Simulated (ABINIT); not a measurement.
Run report: TiO2, band-structure run (part 1 of 4)

The run: band-structure run of TiO2 (9 atoms in the cell). Method and program: Kohn-Sham DFT of a periodic cell, r2SCAN, JTH PAW PBE v2.0, no spin polarisation (ABINIT 10.8.3).

The structure derives from a Materials Project entry.

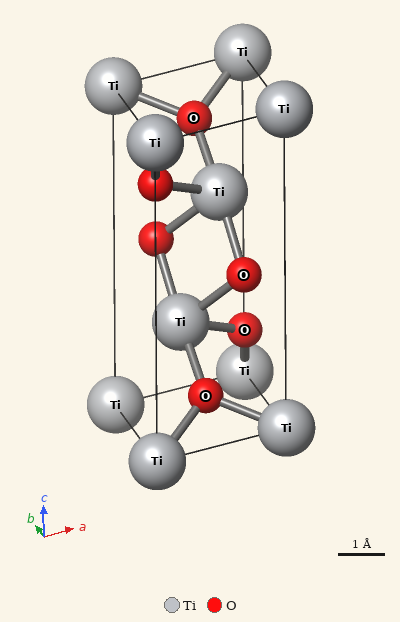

Fig. 1: The input geometry (ball-and-stick view of the cell of the calculation, seen slightly off an axis). An atom can appear more than once, as a periodic image. Near neighbours in the periodic cell (some may lie outside the picture): Ti has 6 O at 1.95 to 1.98 Å; O has 3 Ti at 1.95 to 1.98 Å.

Results in brief

- outcome: converged
- space group (tolerance 0.01 Å): C2/m (12)
- electrons treated: 72
- free energy: −7113.1831 eV
- Fermi energy: 4.771 eV
- gap on the k-point mesh: 2.67 eV
- gap on the band path: 2.61 eV
- pressure: 0.14 GPa
- largest force (length of the vector): 0.119 eV/Å
- hardware: 4 threads of Arm Neoverse V1, 24 GiB of memory available, shared host
- wall time: 7.2 min (CPU time 29 min)
- peak memory: 0.96 GiB

Input
```
# Datasets: ground state, then fixed potential
ndtset 2

# Pseudopotentials
pp_dirpath "./"
pseudos "Ti.GGA_PBE-JTH.xml, O.GGA_PBE-JTH.xml"

# Structure
acell 3*1.0
rprim
     5.6092070579     0.0000000000     0.0000000000
     0.0003932206     8.8960874692     0.0000000000
     2.8035402707     0.4579816685    13.3858084815
ntypat 2
znucl 22 8
natom 9
typat 1 1 1 2 2 2 2 2 2
xred
     0.0033718700     0.0003888100     0.0007031900
     0.3446402100     0.4802596500     0.3169598700
     0.6617081400     0.5204743600     0.6844963600
     0.4400381600     0.1854376900     0.1285388000
     0.7779263400     0.2977287500     0.4518780700
     0.1012362400     0.3089534200     0.8062432200
     0.9064972100     0.6918369900     0.1951715700
     0.2294071500     0.7030072800     0.5495147300
     0.5680256700     0.8153000600     0.8728271800
chkprim 0
chksymtnons 0
tolsym 1.0e-6

# Plane-wave basis
ecut 28.0
pawecutdg 50.0

# Exchange and correlation
ixc -497498
usekden 1
pawxcdev 0

# Bands and occupations
occopt 3
tsmear 0.00183747

# SCF cycle
nstep 100

# Output
iomode 3
prtwf 0
prteig 0
prtebands 0
enunit 1
prtden1 1
prtkden1 1
prtvha1 1
prtvclmb1 1
prtpot1 1

# Dataset 1
kptopt1 1
ngkpt1 5 4 2
nshiftk1 1
shiftk1 0.0 0.0 0.0
nband1 44
tolvrs1 1.0e-7

# Dataset 2: bands along X-G-Y
iscf2 -2
getden2 1
getkden2 1
nband2 50
nbdbuf2 4
tolwfr2 1.0e-11
kptopt2 -2
ndivsm2 6
prteig2 1
kptbounds2
     0.0000000000     0.0000000000     0.5000000000
     0.0000000000     0.0000000000     0.0000000000
     0.0000000000     0.5000000000     0.0000000000
```

Run as:
```bash
mpirun --bind-to none -np 4 abinit run.abi > log 2>&1
```

Log
```
.Version 10.8.3 of ABINIT
 DATASET    1 : space group P1 (#  1); Bravais aP (primitive triclinic)
================================================================================
 Values of the parameters that define the memory need for DATASET  1.
     intxc =       0    ionmov =       0      iscf =      17    lmnmax =      18
     lnmax =       6     mgfft =      72  mpssoang =       3    mqgrid =    4261
     natom =       9  nloc_mem =       2    nspden =       1   nspinor =       1
    nsppol =       1      nsym =       1    n1xccc =       1    ntypat =       2
    occopt =       3   xclevel =       2
       mpw =        4746          nfft =       97200          nkpt =          22
Pmy_natom=         3
 PAW method is used; the additional fine FFT grid is defined by:
   mgfftf=        90    nfftf =    194400
================================================================================
================================================================================

 DATASET    2 : space group P1 (#  1); Bravais aP (primitive triclinic)
================================================================================
 Values of the parameters that define the memory need for DATASET  2.
     intxc =       0    ionmov =       0      iscf =      -2    lmnmax =      18
     lnmax =       6     mgfft =      72  mpssoang =       3    mqgrid =    4261
     natom =       9  nloc_mem =       2    nspden =       1   nspinor =       1
    nsppol =       1      nsym =       1    n1xccc =       1    ntypat =       2
    occopt =       3   xclevel =       2
       mpw =        4761          nfft =       97200          nkpt =          16
Pmy_natom=         3
 PAW method is used; the additional fine FFT grid is defined by:
   mgfftf=        90    nfftf =    194400
================================================================================
================================================================================

--------------------------------------------------------------------------------
------------- Echo of variables that govern the present computation ------------
--------------------------------------------------------------------------------
 -outvars: echo values of preprocessed input variables --------
            acell      1.0000000000E+00  1.0000000000E+00  1.0000000000E+00 Bohr
              amu      4.78800000E+01  1.59994000E+01
          chkprim           0
      chksymtnons           0
             ecut      2.80000000E+01 Hartree
           enunit           1
           getden1          0
           getden2          1
          getkden1          0
          getkden2          1
             iscf1         17
             iscf2         -2
              ixc     -497498
           jdtset        1    2
           kptopt1          1
           kptopt2         -2
         kptrlatt        5    0    0      0    4    0      0    0    2
          kptrlen1     2.73678245E+01
          kptrlen2     3.00000000E+01
            natom           9
            nband1         44
            nband2         50
           nbdbuf1          0
           nbdbuf2          4
           ndtset           2
           ndivsm1          0
           ndivsm2          6
            ngfft          30      45      72
          ngfftdg          36      60      90
             nkpt1         22
             nkpt2         16
            nstep         100
             nsym           1
           ntypat           2
           occopt           3
        pawecutdg      5.00000000E+01 Hartree
         pawxcdev           0
        prtebands           0
           prteig1          0
           prteig2          1
          prtkden           1
           prtpot1          1
           prtpot2          0
         prtvclmb1          1
         prtvclmb2          0
           prtvha1          1
           prtvha2          0
            prtwf           0
            rprim      5.6092070579E+00  0.0000000000E+00  0.0000000000E+00
                       3.9322060000E-04  8.8960874692E+00  0.0000000000E+00
                       2.8035402707E+00  4.5798166850E-01  1.3385808481E+01
           shiftk1     0.00000000E+00  0.00000000E+00  0.00000000E+00
           shiftk2     5.00000000E-01  5.00000000E-01  5.00000000E-01
          spgroup           1
           tolsym      1.00000000E-06
           tolvrs1     1.00000000E-07
           tolvrs2     0.00000000E+00
           tolwfr1     0.00000000E+00
           tolwfr2     1.00000000E-11
           tsmear      1.83747000E-03 Hartree
            typat      1  1  1  2  2  2  2  2  2
          usekden           1
           useylm           1
           xangst      1.1051914395E-02  2.0007851119E-03  4.9810216079E-03
                       1.4933152838E+00  2.3376898927E+00  2.2451740800E+00
                       2.9797311174E+00  2.6160786737E+00  4.8486058671E+00
                       1.4968845136E+00  9.0411954462E-01  9.1050006435E-01
                       2.9795457021E+00  1.5111040883E+00  3.2008623996E+00
                       1.4966781775E+00  1.6498270414E+00  5.7109954636E+00
                       2.9804180997E+00  3.3041969908E+00  1.3824909447E+00
                       1.4963307529E+00  3.4426586150E+00  3.8924682433E+00
                       2.9811199947E+00  4.0496447558E+00  6.1826406000E+00
            xcart      2.0885091373E-02  3.7809358984E-03  9.4127666661E-03
                       2.8219569061E+00  4.4175936644E+00  4.2427641161E+00
                       5.6308757408E+00  4.9436722171E+00  9.1625371812E+00
                       2.8287017729E+00  1.7085383244E+00  1.7205957592E+00
                       5.6305253566E+00  2.8555728746E+00  6.0487533020E+00
                       2.8283118540E+00  3.1177212633E+00  1.0792217332E+01
                       5.6321739490E+00  6.2440273787E+00  2.6125292571E+00
                       2.8276553168E+00  6.5056819273E+00  7.3556989335E+00
                       5.6335003385E+00  7.6527194956E+00  1.1683497469E+01
             xred      3.3718700000E-03  3.8881000000E-04  7.0319000000E-04
                       3.4464021000E-01  4.8025965000E-01  3.1695987000E-01
                       6.6170814000E-01  5.2047436000E-01  6.8449636000E-01
                       4.4003816000E-01  1.8543769000E-01  1.2853880000E-01
                       7.7792634000E-01  2.9772875000E-01  4.5187807000E-01
                       1.0123624000E-01  3.0895342000E-01  8.0624322000E-01
                       9.0649721000E-01  6.9183699000E-01  1.9517157000E-01
                       2.2940715000E-01  7.0300728000E-01  5.4951473000E-01
                       5.6802567000E-01  8.1530006000E-01  8.7282718000E-01
            znucl       22.00000    8.00000

================================================================================

 chkinp: Checking input parameters for consistency, jdtset=   1.

 chkinp: Checking input parameters for consistency, jdtset=   2.

================================================================================
== DATASET  1 ==================================================================

--- !DatasetInfo
iteration_state: {dtset: 1, }
dimensions: {natom: 9, nkpt: 22, mband: 44, nsppol: 1, nspinor: 1, nspden: 1, mpw: 4746, }
cutoff_energies: {ecut:  28.0, pawecutdg:  50.0, }
electrons: {nelect:   7.20000000E+01, charge:   0.00000000E+00, occopt:   3.00000000E+00, tsmear:   1.83747000E-03, }
meta: {optdriver: 0, ionmov: 0, optcell: 0, iscf: 17, paral_kgb: 0, }
...

 Real(R)+Recip(G) space primitive vectors, cartesian coordinates (Bohr,Bohr^-1):
 R(1)=  5.6092071  0.0000000  0.0000000  G(1)=  0.1782783 -0.0000079 -0.0373386
 R(2)=  0.0003932  8.8960875  0.0000000  G(2)=  0.0000000  0.1124090 -0.0038460
 R(3)=  2.8035403  0.4579817 13.3858085  G(3)=  0.0000000  0.0000000  0.0747060
 Unit cell volume ucvol=  6.6795180E+02 bohr^3
 Angles (23,13,12)=  8.80815119E+01  7.81776097E+01  8.99974674E+01 degrees

 Coarse grid specifications (used for wave-functions):

 getcut: wavevector=  0.0000  0.0000  0.0000  ngfft=  30  45  72
         ecut(hartree)=     28.000   => boxcut(ratio)=   2.07641

 Fine grid specifications (used for densities):

 getcut: wavevector=  0.0000  0.0000  0.0000  ngfft=  36  60  90
         ecut(hartree)=     50.000   => boxcut(ratio)=   2.01628

--- Pseudopotential description ------------------------------------------------
- pspini: atom type   1  psp file is ./Ti.GGA_PBE-JTH.xml
 Pseudopotential format is: paw10
 basis_size (lnmax)=  6 (lmn_size= 18), orbitals=   0   0   1   1   2   2
 Spheres core radius: rc_sph= 2.30802695
 Shapefunction is BESSEL type: shapef(r,l)=aa(1,l)*jl(q(1,l)*r)+aa(2,l)*jl(q(2,l)*r)
 Radius for shape functions =  2.01037111
 Compensation charge density is not taken into account in XC energy/potential

- pspini: atom type   2  psp file is ./O.GGA_PBE-JTH.xml
 Pseudopotential format is: paw10
 basis_size (lnmax)=  4 (lmn_size=  8), orbitals=   0   0   1   1
 Spheres core radius: rc_sph= 1.41465230
 Shapefunction is SIN type: shapef(r)=[sin(pi*r/rshp)/(pi*r/rshp)]**2
 Radius for shape functions =  1.20231231
 Compensation charge density is not taken into account in XC energy/potential

   7.49073600E+03                                ecore*ucvol(ha*bohr**3)
--------------------------------------------------------------------------------

================================================================================

--- !BeginCycle
iteration_state: {dtset: 1, }
solver: {iscf: 17, nstep: 100, nline: 4, wfoptalg: 10, }
tolerances: {tolvrs: 1.00E-07, }
...

     iter   Etot(hartree)      deltaE(h)  residm     nres2
 ETOT  1  -250.88276026804    -2.509E+02 1.239E+01 2.117E+01
 ETOT  2  -262.51803686838    -1.164E+01 2.786E-01 4.576E+02
 ETOT  3  -262.03297885701     4.851E-01 1.974E-01 2.843E+02
 ETOT  4  -262.15847474934    -1.255E-01 3.877E-02 3.270E+02
 ETOT  5  -261.58989895342     5.686E-01 2.882E-02 9.490E+01
 ETOT  6  -261.39906968072     1.908E-01 2.828E-02 6.673E+00
 ETOT  7  -261.40851206305    -9.442E-03 2.048E-02 5.131E+00
 ETOT  8  -261.40693247020     1.580E-03 1.133E-02 1.738E+00
 ETOT  9  -261.40584122438     1.091E-03 4.413E-03 6.122E-01
 ETOT 10  -261.40495681474     8.844E-04 2.494E-03 1.888E-01
 ETOT 11  -261.40465770922     2.991E-04 2.293E-03 2.049E-02
 ETOT 12  -261.40467680352    -1.909E-05 1.811E-03 1.454E-02
 ETOT 13  -261.40465708559     1.972E-05 1.103E-03 2.178E-03
 ETOT 14  -261.40465906630    -1.981E-06 1.532E-03 4.064E-04
 ETOT 15  -261.40465905005     1.625E-08 7.082E-04 1.136E-04
 ETOT 16  -261.40465904528     4.779E-09 2.162E-03 4.392E-05
 ETOT 17  -261.40465900624     3.904E-08 2.861E-04 6.414E-06
 ETOT 18  -261.40465901577    -9.534E-09 5.578E-04 1.924E-06
 ETOT 19  -261.40465901649    -7.179E-10 3.762E-04 7.164E-07
 ETOT 20  -261.40465901621     2.747E-10 1.142E-04 2.244E-07
 ETOT 21  -261.40465901605     1.662E-10 2.228E-04 5.693E-08

 At SCF step   21       nres2   =  5.69E-08 < tolvrs=  1.00E-07 =>converged.

Result for kinetic energy density :

--------------------------------------------------------------------------------
 Total kinetic energy density [Ha/Bohr^3]
)     Maximum=    2.7609E+00  at reduced coord.    0.7778    0.3000    0.4556
)     Minimum=    1.7318E-03  at reduced coord.    0.3056    0.0000    0.3778
   Integrated=    6.8804E+01
--------------------------------------------------------------------------------

 Cartesian components of stress tensor (hartree/bohr^3)
  sigma(1 1)=  1.23822099E-06  sigma(3 2)=  3.43662355E-06
  sigma(2 2)= -1.32753605E-05  sigma(3 1)= -4.00246335E-07
  sigma(3 3)= -1.97381778E-06  sigma(2 1)=  5.96310986E-07
```
